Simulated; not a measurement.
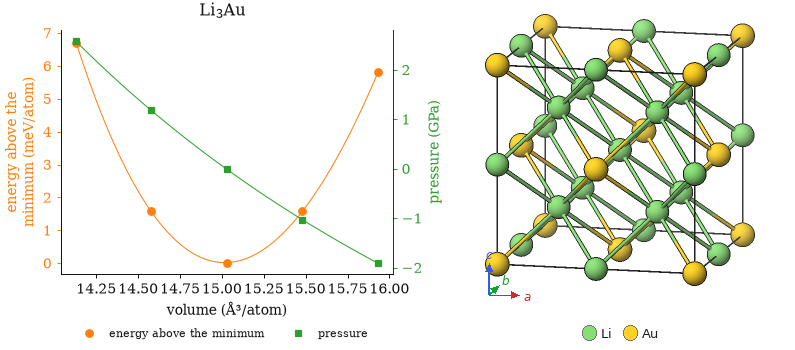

Method: third-order Birch-Murnaghan fit to density functional energies at scaled volumes of the given relaxed cell, shape and atoms relaxed at each volume (as far as symmetry leaves them free); energies count from the fitted minimum; plane waves with PAW datasets, Γ-centred k mesh. Level: PBEsol, no spin polarisation.

- wave cutoff: 420 eV
- k mesh: 12×12×12
- occupations: Gaussian
- smearing width: 0.1 eV

Cell as given: a = 4.397 Å, b = 4.397 Å, c = 4.397 Å, α = 60.00°, β = 60.00°, γ = 60.00°; 4 atoms.

**Figure.** Energy above the minimum and pressure against volume for Li₃Au, space group Fm-3m (No. 225). The conventional cell is drawn beside the plot.

A third-order Birch–Murnaghan fit gives V0 = 15.02 Å³/atom, B0 = 36.9 GPa and B′ = 4.2. The energy above the minimum is 6.7 meV/atom at volume 14.127 Å³/atom and 5.8 meV/atom at 15.930 Å³/atom; the lowest computed point is at volume 15.028 Å³/atom (0.0 meV/atom), and no other minimum shows. The pressure falls from 2.58 GPa at volume 14.127 Å³/atom to −1.91 GPa at 15.930 Å³/atom, and changes sign near 15.02 Å³/atom. The solid is metallic at every point.

Wall time of the runs with 4 atoms in the input, where recorded: PBEsol single point (4 runs), 3.4 to 4.8 s each on one thread of Arm Neoverse V1; PBEsol cell relaxation, 6.2 s on one thread of AMD EPYC 9R45 (Zen 5). The times give a sense of scale, and aren't a controlled comparison. The hosts were shared with other jobs. The program was a development build.
